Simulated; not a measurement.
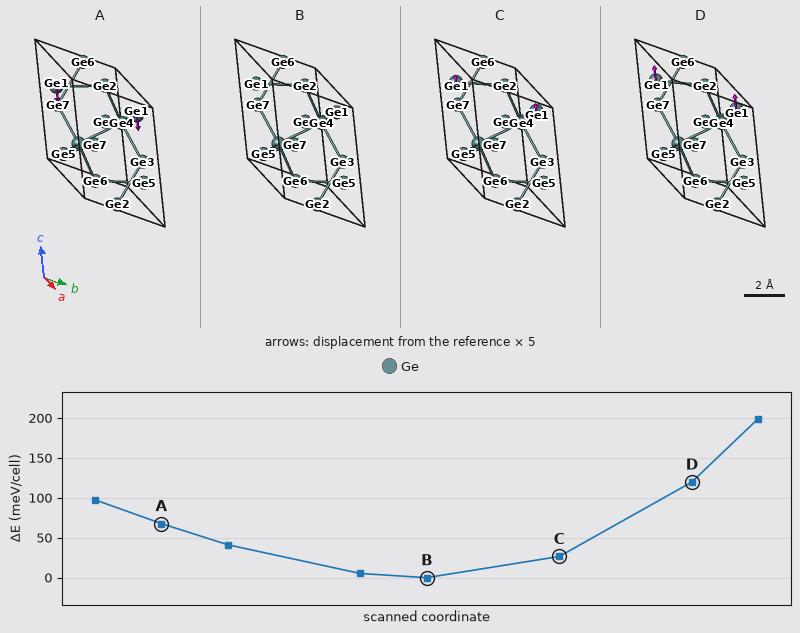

Frames of a one-coordinate scan of crystalline Ge (Ia-3). A ball-and-stick model of the cell of the calculation, seen from a free direction. Purple arrows: displacements from the reference.

Theory: DFT PBEsol, scalar-relativistic, plane waves, PAW. Settings: plane-wave cutoff 420 eV; k-point mesh 8 × 8 × 8; occupations gaussian; smearing width 0.15 eV; no spin polarisation. Energies (free energies at the smearing named) are counted from the relaxed crystal.

### What is being scanned?

A Ge atom (one in each cell of 8 atoms) is moved towards the nearest copy of atom 5 (Ge) at 2.454 Å, all else fixed. In the frames the displacement is −0.16 Å (A), 0.00 Å (B), 0.08 Å (C), 0.16 Å (D). The lowest computed point lies at the displacement 0.00 Å (0.0 meV/cell). At the ends of the scan the energy is 97.5 meV/cell (−0.20 Å) and 199.1 meV/cell (0.20 Å). A fit over the points gives a curvature at zero of about 7.3 eV/Å². The well is lopsided: at ±0.20 Å the energy is 2.0 times higher on the positive side. At the highest point the shortest interatomic distance is 2.25 Å, against 2.45 Å in the reference. The distortion takes the space group from Ia-3 to R3.

Timing: 8 of the runs behind this (PBEsol single point; inputs of 8 atoms) needed 11 to 63 s of wall time each (median 44 s), on 2 threads of Arm Neoverse V2. Launch command: `dft run input.yaml --threads 2 --pin off --max-ram 5120MiB --backend cpu --events-out ev --progress --plain --runs-dir out`. The hosts were shared, and the program was a development build.
